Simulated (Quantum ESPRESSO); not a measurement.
# Run report: HfS2, band-structure run (part 1 of 3)

HfS2 (P-3m1, 3 atoms in the cell), computed with Kohn-Sham DFT of a periodic cell, r2SCAN, SG15 PBE 1.2, no spin polarisation (Quantum ESPRESSO 7.5).

The structure derives from a Materials Project entry.

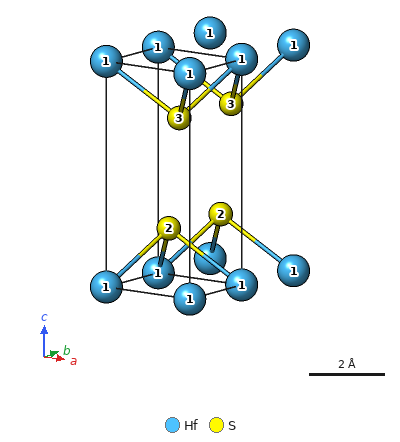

Figure 1. The structure (ball-and-stick view of the cell of the calculation, repeated 1 × 2 × 1, seen slightly off an axis; atoms are numbered from 1 in the order of the input). Near neighbours in the crystal (not all of them lie inside the picture): Hf has 6 S at 2.54 Å; S has 3 Hf at 2.54 Å.

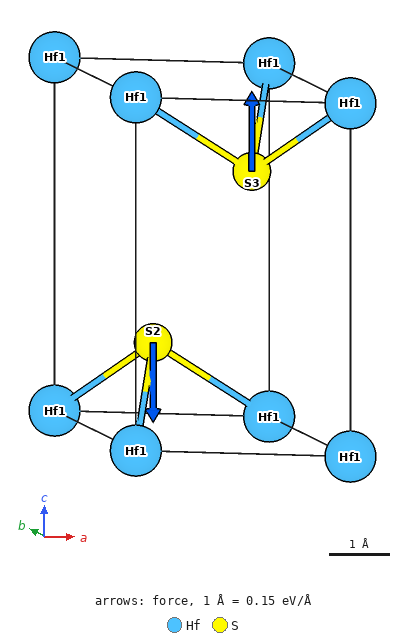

Figure 2. Forces on the atoms as blue arrows (ball-and-stick view of the cell of the calculation, seen slightly off an axis; atoms are numbered from 1 in the order of the input). The largest act on S2, S3 (0.21 eV/Å). The geometry is not a stationary point of this energy.

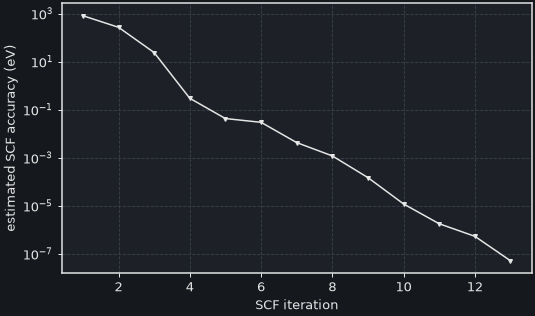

Figure 3. Convergence of the self-consistent field: estimated SCF accuracy against the iteration. The field takes 13 iterations in all.

The input that produced these results follows, with the program's output.

**Input file**
```
&CONTROL
  calculation = 'scf'
  prefix = 'pwscf'
  outdir = './tmp'
  pseudo_dir = './pseudo'
  tprnfor = .true.
  tstress = .true.
  disk_io = 'low'
/
&SYSTEM
  ibrav = 0
  celldm(1) = 8
  nat = 3
  ntyp = 2
  ecutwfc = 65
  nbnd = 27
  input_dft = 'r2scan'
  occupations = 'smearing'
  smearing = 'fd'
  degauss = 0.00367493
  nosym = .true.
/
&ELECTRONS
  conv_thr = 1d-08
  electron_maxstep = 120
  mixing_beta = 0.5
/
ATOMIC_SPECIES
Hf   178.4900 Hf_ONCV_PBE-1.2.upf
S     32.0600 S_ONCV_PBE-1.2.upf
CELL_PARAMETERS alat
  0.8597460607263   0.0000000000000   0.0000000000000
 -0.4298730303632   0.7445619293869   0.0000000000000
  0.0000000000000   0.0000000000000   1.4304193248578
ATOMIC_POSITIONS crystal
Hf     0.0000000000    0.0000000000    0.0000000000
S      0.3333333333    0.6666666667    0.2360479500
S      0.6666666667    0.3333333333    0.7639520500
K_POINTS automatic
6 6 4 0 0 0
```

**File pp_density.in**
```
&INPUTPP
  prefix = 'pwscf'
  outdir = './tmp'
  filplot = 'density.dat'
  plot_num = 0
/
&PLOT
  nfile = 1
  filepp(1) = 'density.dat'
  iflag = 3
  output_format = 6
  fileout = 'density.cube'
/
```

**File pp_potential.in**
```
&INPUTPP
  prefix = 'pwscf'
  outdir = './tmp'
  filplot = 'potential.dat'
  plot_num = 11
/
&PLOT
  nfile = 1
  filepp(1) = 'potential.dat'
  iflag = 3
  output_format = 6
  fileout = 'potential.cube'
/
```

**File pp_elf.in**
```
&INPUTPP
  prefix = 'pwscf'
  outdir = './tmp'
  filplot = 'elf.dat'
  plot_num = 8
/
&PLOT
  nfile = 1
  filepp(1) = 'elf.dat'
  iflag = 3
  output_format = 6
  fileout = 'elf.cube'
/
```

**File bands.in**
```
&CONTROL
  calculation = 'bands'
  prefix = 'pwscf'
  outdir = './tmp'
  pseudo_dir = './pseudo'
  disk_io = 'low'
  verbosity = 'high'
/
&SYSTEM
  ibrav = 0
  celldm(1) = 8
  nat = 3
  ntyp = 2
  ecutwfc = 65
  nbnd = 27
  input_dft = 'r2scan'
  occupations = 'smearing'
  smearing = 'fd'
  degauss = 0.00367493
  nosym = .true.
/
&ELECTRONS
  conv_thr = 1d-08
  electron_maxstep = 120
  mixing_beta = 0.5
  diago_full_acc = .true.
  startingwfc = 'random'
/
ATOMIC_SPECIES
Hf   178.4900 Hf_ONCV_PBE-1.2.upf
S     32.0600 S_ONCV_PBE-1.2.upf
CELL_PARAMETERS alat
  0.8597460607263   0.0000000000000   0.0000000000000
 -0.4298730303632   0.7445619293869   0.0000000000000
  0.0000000000000   0.0000000000000   1.4304193248578
ATOMIC_POSITIONS crystal
Hf     0.0000000000    0.0000000000    0.0000000000
S      0.3333333333    0.6666666667    0.2360479500
S      0.6666666667    0.3333333333    0.7639520500
K_POINTS crystal
60
 0.0000000000  0.0000000000  0.0000000000 1
 0.0625000000  0.0000000000  0.0000000000 1
 0.1250000000  0.0000000000  0.0000000000 1
 0.1875000000  0.0000000000  0.0000000000 1
 0.2500000000  0.0000000000  0.0000000000 1
 0.3125000000  0.0000000000  0.0000000000 1
 0.3750000000  0.0000000000  0.0000000000 1
 0.4375000000  0.0000000000  0.0000000000 1
 0.5000000000  0.0000000000  0.0000000000 1
 0.4583333333  0.0833333333  0.0000000000 1
 0.4166666667  0.1666666667  0.0000000000 1
 0.3750000000  0.2500000000  0.0000000000 1
 0.3333333333  0.3333333333  0.0000000000 1
 0.2962962963  0.2962962963  0.0000000000 1
 0.2592592593  0.2592592593  0.0000000000 1
 0.2222222222  0.2222222222  0.0000000000 1
 0.1851851852  0.1851851852  0.0000000000 1
 0.1481481481  0.1481481481  0.0000000000 1
 0.1111111111  0.1111111111  0.0000000000 1
 0.0740740741  0.0740740741  0.0000000000 1
 0.0370370370  0.0370370370  0.0000000000 1
 0.0000000000  0.0000000000  0.0000000000 1
 0.0000000000  0.0000000000  0.1250000000 1
 0.0000000000  0.0000000000  0.2500000000 1
 0.0000000000  0.0000000000  0.3750000000 1
 0.0000000000  0.0000000000  0.5000000000 1
 0.0625000000  0.0000000000  0.5000000000 1
 0.1250000000  0.0000000000  0.5000000000 1
 0.1875000000  0.0000000000  0.5000000000 1
 0.2500000000  0.0000000000  0.5000000000 1
 0.3125000000  0.0000000000  0.5000000000 1
 0.3750000000  0.0000000000  0.5000000000 1
 0.4375000000  0.0000000000  0.5000000000 1
 0.5000000000  0.0000000000  0.5000000000 1
 0.4666666667  0.0666666667  0.5000000000 1
 0.4333333333  0.1333333333  0.5000000000 1
 0.4000000000  0.2000000000  0.5000000000 1
 0.3666666667  0.2666666667  0.5000000000 1
 0.3333333333  0.3333333333  0.5000000000 1
 0.3030303030  0.3030303030  0.5000000000 1
 0.2727272727  0.2727272727  0.5000000000 1
 0.2424242424  0.2424242424  0.5000000000 1
 0.2121212121  0.2121212121  0.5000000000 1
 0.1818181818  0.1818181818  0.5000000000 1
 0.1515151515  0.1515151515  0.5000000000 1
 0.1212121212  0.1212121212  0.5000000000 1
 0.0909090909  0.0909090909  0.5000000000 1
 0.0606060606  0.0606060606  0.5000000000 1
 0.0303030303  0.0303030303  0.5000000000 1
 0.0000000000  0.0000000000  0.5000000000 1
 0.5000000000  0.0000000000  0.5000000000 1
 0.5000000000  0.0000000000  0.3750000000 1
 0.5000000000  0.0000000000  0.2500000000 1
 0.5000000000  0.0000000000  0.1250000000 1
 0.5000000000  0.0000000000  0.0000000000 1
 0.3333333333  0.3333333333  0.0000000000 1
 0.3333333333  0.3333333333  0.1250000000 1
 0.3333333333  0.3333333333  0.2500000000 1
 0.3333333333  0.3333333333  0.3750000000 1
 0.3333333333  0.3333333333  0.5000000000 1
```

Command:
```bash
OMP_NUM_THREADS=1 mpirun -n 2 pw.x -nk 2 -in pw.in > pw.out
OMP_NUM_THREADS=1 mpirun -n 1 pp.x -in pp_density.in > pp_density.out
OMP_NUM_THREADS=1 mpirun -n 1 pp.x -in pp_potential.in > pp_potential.out
OMP_NUM_THREADS=1 mpirun -n 1 pp.x -in pp_elf.in > pp_elf.out
OMP_NUM_THREADS=1 mpirun -n 2 pw.x -nk 2 -in bands.in > bands.out
```

**What the program printed**
```
This program is part of the open-source Quantum ESPRESSO suite
     for quantum simulation of materials; please cite
         "P. Giannozzi et al., J. Phys.:Condens. Matter 21 395502 (2009);
         "P. Giannozzi et al., J. Phys.:Condens. Matter 29 465901 (2017);
         "P. Giannozzi et al., J. Chem. Phys. 152 154105 (2020);
          URL
     in publications or presentations arising from this work. More details at

     IMPORTANT: XC functional enforced from input :
     Exchange-correlation= R2SCAN
                           (   0   0   0   0   0 497 498)
     Any further DFT definition will be discarded
     Please, verify this is what you really want

     K-points division:     npool     =       2
     Subspace diagonalization in iterative solution of the eigenvalue problem:
     a serial algorithm will be used

     G-vector sticks info
     --------------------
     sticks:   dense  smooth     PW     G-vecs:    dense   smooth      PW
     Sum         847     847    265                33197    33197    5757

     Using Slab Decomposition

     bravais-lattice index     =            0
     lattice parameter (alat)  =       8.0000  a.u.
     unit-cell volume          =     468.8181 (a.u.)^3
     number of atoms/cell      =            3
     number of atomic types    =            2
     number of electrons       =        38.00
     number of Kohn-Sham states=           27
     kinetic-energy cutoff     =      65.0000  Ry
     charge density cutoff     =     260.0000  Ry
     scf convergence threshold =      1.0E-08
     mixing beta               =       0.5000
     number of iterations used =            8  plain     mixing
     Exchange-correlation= R2SCAN
                           (   0   0   0   0   0 497 498)

     celldm(1)=   8.000000  celldm(2)=   0.000000  celldm(3)=   0.000000
     celldm(4)=   0.000000  celldm(5)=   0.000000  celldm(6)=   0.000000

     crystal axes: (cart. coord. in units of alat)
               a(1) = (   0.859746   0.000000   0.000000 )
               a(2) = (  -0.429873   0.744562   0.000000 )
               a(3) = (   0.000000   0.000000   1.430419 )

     reciprocal axes: (cart. coord. in units 2 pi/alat)
               b(1) = (  1.163134  0.671536 -0.000000 )
               b(2) = (  0.000000  1.343072  0.000000 )
               b(3) = (  0.000000 -0.000000  0.699096 )

     PseudoPot. # 1 for Hf read from file:
     Hf_ONCV_PBE-1.2.upf
     Pseudo is Norm-conserving, Zval = 26.0
     Generated using ONCVPSP code by D. R. Hamann
     Using radial grid of  602 points,  8 beta functions with:
                l(1) =   0
                l(2) =   0
                l(3) =   1
                l(4) =   1
                l(5) =   2
                l(6) =   2
                l(7) =   3
                l(8) =   3

     PseudoPot. # 2 for S  read from file:
     S_ONCV_PBE-1.2.upf
     Pseudo is Norm-conserving, Zval =  6.0
     Generated using ONCVPSP code by D. R. Hamann
     Using radial grid of  602 points,  4 beta functions with:
                l(1) =   0
                l(2) =   0
                l(3) =   1
                l(4) =   1

     atomic species   valence    mass     pseudopotential
     Hf               26.00   178.49000     Hf( 1.00)
     S                 6.00    32.06000     S ( 1.00)

     No symmetry found

   Cartesian axes

     site n.     atom                  positions (alat units)
         1        Hf     tau(   1) = (   0.0000000   0.0000000   0.0000000  )
         2        S      tau(   2) = (  -0.0000000   0.4963746   0.3376475  )
         3        S      tau(   3) = (   0.4298730   0.2481873   1.0927718  )

     number of k points=    76  Fermi-Dirac smearing, width (Ry)=  0.0037
                       cart. coord. in units 2pi/alat
        k(    1) = (   0.0000000   0.0000000   0.0000000), wk =   0.0138889
        k(    2) = (   0.0000000   0.0000000   0.1747739), wk =   0.0277778
        k(    3) = (   0.0000000   0.0000000  -0.3495479), wk =   0.0138889
        k(    4) = (   0.0000000   0.2238453   0.0000000), wk =   0.0277778
        k(    5) = (   0.0000000   0.2238453   0.1747739), wk =   0.0277778
        k(    6) = (   0.0000000   0.2238453  -0.3495479), wk =   0.0277778
        k(    7) = (   0.0000000   0.2238453  -0.1747739), wk =   0.0277778
        k(    8) = (   0.0000000   0.4476905   0.0000000), wk =   0.0277778
        k(    9) = (   0.0000000   0.4476905   0.1747739), wk =   0.0277778
        k(   10) = (   0.0000000   0.4476905  -0.3495479), wk =   0.0277778
        k(   11) = (   0.0000000   0.4476905  -0.1747739), wk =   0.0277778
        k(   12) = (   0.0000000  -0.6715358   0.0000000), wk =   0.0138889
        k(   13) = (   0.0000000  -0.6715358   0.1747739), wk =   0.0277778
        k(   14) = (   0.0000000  -0.6715358  -0.3495479), wk =   0.0138889
        k(   15) = (   0.1938557   0.1119226   0.0000000), wk =   0.0277778
        k(   16) = (   0.1938557   0.1119226   0.1747739), wk =   0.0277778
        k(   17) = (   0.1938557   0.1119226  -0.3495479), wk =   0.0277778
        k(   18) = (   0.1938557   0.1119226  -0.1747739), wk =   0.0277778
        k(   19) = (   0.1938557   0.3357679   0.0000000), wk =   0.0277778
        k(   20) = (   0.1938557   0.3357679   0.1747739), wk =   0.0277778
        k(   21) = (   0.1938557   0.3357679  -0.3495479), wk =   0.0277778
        k(   22) = (   0.1938557   0.3357679  -0.1747739), wk =   0.0277778
        k(   23) = (   0.1938557   0.5596132   0.0000000), wk =   0.0277778
        k(   24) = (   0.1938557   0.5596132   0.1747739), wk =   0.0277778
        k(   25) = (   0.1938557   0.5596132  -0.3495479), wk =   0.0277778
        k(   26) = (   0.1938557   0.5596132  -0.1747739), wk =   0.0277778
        k(   27) = (   0.1938557  -0.5596132   0.0000000), wk =   0.0277778
        k(   28) = (   0.1938557  -0.5596132   0.1747739), wk =   0.0277778
        k(   29) = (   0.1938557  -0.5596132  -0.3495479), wk =   0.0277778
        k(   30) = (   0.1938557  -0.5596132  -0.1747739), wk =   0.0277778
        k(   31) = (   0.1938557  -0.3357679   0.0000000), wk =   0.0277778
        k(   32) = (   0.1938557  -0.3357679   0.1747739), wk =   0.0277778
        k(   33) = (   0.1938557  -0.3357679  -0.3495479), wk =   0.0277778
        k(   34) = (   0.1938557  -0.3357679  -0.1747739), wk =   0.0277778
        k(   35) = (   0.1938557  -0.1119226   0.0000000), wk =   0.0277778
        k(   36) = (   0.1938557  -0.1119226   0.1747739), wk =   0.0277778
        k(   37) = (   0.1938557  -0.1119226  -0.3495479), wk =   0.0277778
        k(   38) = (   0.1938557  -0.1119226  -0.1747739), wk =   0.0277778
        k(   39) = (   0.3877114   0.2238453   0.0000000), wk =   0.0277778
        k(   40) = (   0.3877114   0.2238453   0.1747739), wk =   0.0277778
        k(   41) = (   0.3877114   0.2238453  -0.3495479), wk =   0.0277778
        k(   42) = (   0.3877114   0.2238453  -0.1747739), wk =   0.0277778
        k(   43) = (   0.3877114   0.4476905   0.0000000), wk =   0.0277778
        k(   44) = (   0.3877114   0.4476905   0.1747739), wk =   0.0277778
        k(   45) = (   0.3877114   0.4476905  -0.3495479), wk =   0.0277778
        k(   46) = (   0.3877114   0.4476905  -0.1747739), wk =   0.0277778
        k(   47) = (   0.3877114   0.6715358   0.0000000), wk =   0.0277778
        k(   48) = (   0.3877114   0.6715358   0.1747739), wk =   0.0277778
        k(   49) = (   0.3877114   0.6715358  -0.3495479), wk =   0.0277778
        k(   50) = (   0.3877114   0.6715358  -0.1747739), wk =   0.0277778
        k(   51) = (   0.3877114  -0.4476905   0.0000000), wk =   0.0277778
        k(   52) = (   0.3877114  -0.4476905   0.1747739), wk =   0.0277778
        k(   53) = (   0.3877114  -0.4476905  -0.3495479), wk =   0.0277778
        k(   54) = (   0.3877114  -0.4476905  -0.1747739), wk =   0.0277778
        k(   55) = (   0.3877114  -0.2238453   0.0000000), wk =   0.0277778
        k(   56) = (   0.3877114  -0.2238453   0.1747739), wk =   0.0277778
        k(   57) = (   0.3877114  -0.2238453  -0.3495479), wk =   0.0277778
        k(   58) = (   0.3877114  -0.2238453  -0.1747739), wk =   0.0277778
        k(   59) = (   0.3877114   0.0000000   0.0000000), wk =   0.0277778
        k(   60) = (   0.3877114   0.0000000   0.1747739), wk =   0.0277778
        k(   61) = (   0.3877114   0.0000000  -0.3495479), wk =   0.0277778
        k(   62) = (   0.3877114   0.0000000  -0.1747739), wk =   0.0277778
        k(   63) = (  -0.5815671  -0.3357679   0.0000000), wk =   0.0138889
        k(   64) = (  -0.5815671  -0.3357679   0.1747739), wk =   0.0277778
        k(   65) = (  -0.5815671  -0.3357679  -0.3495479), wk =   0.0138889
        k(   66) = (  -0.5815671  -0.1119226   0.0000000), wk =   0.0277778
        k(   67) = (  -0.5815671  -0.1119226   0.1747739), wk =   0.0277778
        k(   68) = (  -0.5815671  -0.1119226  -0.3495479), wk =   0.0277778
        k(   69) = (  -0.5815671  -0.1119226  -0.1747739), wk =   0.0277778
        k(   70) = (  -0.5815671   0.1119226   0.0000000), wk =   0.0277778
        k(   71) = (  -0.5815671   0.1119226   0.1747739), wk =   0.0277778
        k(   72) = (  -0.5815671   0.1119226  -0.3495479), wk =   0.0277778
        k(   73) = (  -0.5815671   0.1119226  -0.1747739), wk =   0.0277778
        k(   74) = (  -0.5815671  -1.0073037   0.0000000), wk =   0.0138889
        k(   75) = (  -0.5815671  -1.0073037   0.1747739), wk =   0.0277778
        k(   76) = (  -0.5815671  -1.0073037  -0.3495479), wk =   0.0138889

     Dense  grid:    33197 G-vectors     FFT dimensions: (  36,  36,  60)

     WARNING: libxc functional with ID  497 depends
      on external parameters: check the user_guide of
      QE if you need to modify them or to check their
      default values.

     WARNING: libxc functional with ID  498 depends
      on external parameters: check the user_guide of
      QE if you need to modify them or to check their
      default values.

     Initial potential from superposition of free atoms

     starting charge      37.8578, renormalised to      38.0000
     Starting wfcs are random

     Self-consistent Calculation

     iteration #  1     ecut=    65.00 Ry     beta= 0.50
     Davidson diagonalization with overlap
     ethr =  1.00E-02,  avg # of iterations = 14.1

     total energy              =    -487.19487872 Ry
     estimated scf accuracy    <      60.03591618 Ry

     iteration #  2     ecut=    65.00 Ry     beta= 0.50
     Davidson diagonalization with overlap
     ethr =  1.00E-02,  avg # of iterations =  1.0

     total energy              =    -487.38716238 Ry
     estimated scf accuracy    <      20.12173543 Ry
```

Time and hardware: the r2SCAN band structure behind this (3 atoms in its input) took 6.1 min of wall time on 2 MPI ranks of Arm Neoverse V2. The host was shared with other jobs, which can slow a run.
